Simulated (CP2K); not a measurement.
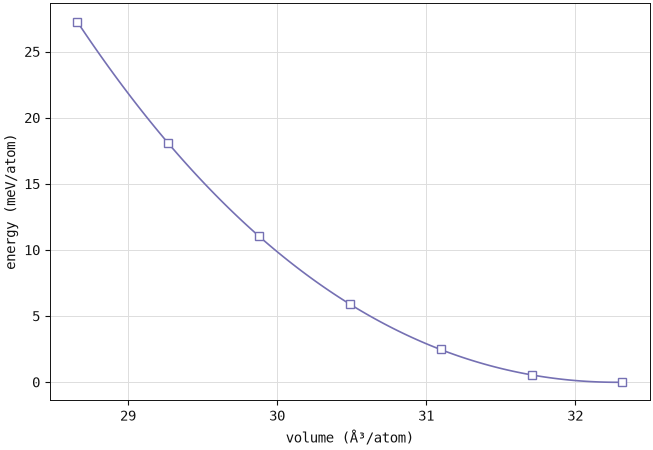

The figure shows the energy against volume.

Calculation (CP2K 2026.2): DFT in Gaussian orbitals with a plane-wave density, no spin polarisation; energies at scaled volumes of the given cell, shape and fractions fixed, counted from the fit's minimum, third-order Birch-Murnaghan fit. Level: PBE.

Q: For which of these solids was it computed?
A. RbCl, Pm-3m (No. 221)
B. ZrSe₂, P-3m1 (No. 164)
C. NbRu, Pm-3m (No. 221)

A: A, RbCl: energy from 0.00 meV/atom to 27.24 meV/atom, V0 32.28 Å³/atom, B0 17 GPa. The others give: NbRu, energy from 0.01 meV/atom to 45.18 meV/atom, V0 16.13 Å³/atom, B0 229 GPa; ZrSe₂, energy from 0.20 meV/atom to 61.08 meV/atom, V0 26.66 Å³/atom, B0 75.5 GPa.

For RbCl, limits of the calculation: the fit and the printed pressures may not fully agree, or the minimum may lie near the end of the range.

For ZrSe₂, limits of the calculation: the atomic fractions, and in a volume scan the shape, are frozen while scaling, which makes layered, chain and framework solids too stiff.

Time and hardware: 3 timed runs behind this (PBE equation of state; inputs of 2 to 3 atoms) took 2 to 9.7 min of wall time each, on one thread of various Arm Neoverse and Intel Xeon processors. The hosts were shared with other jobs.
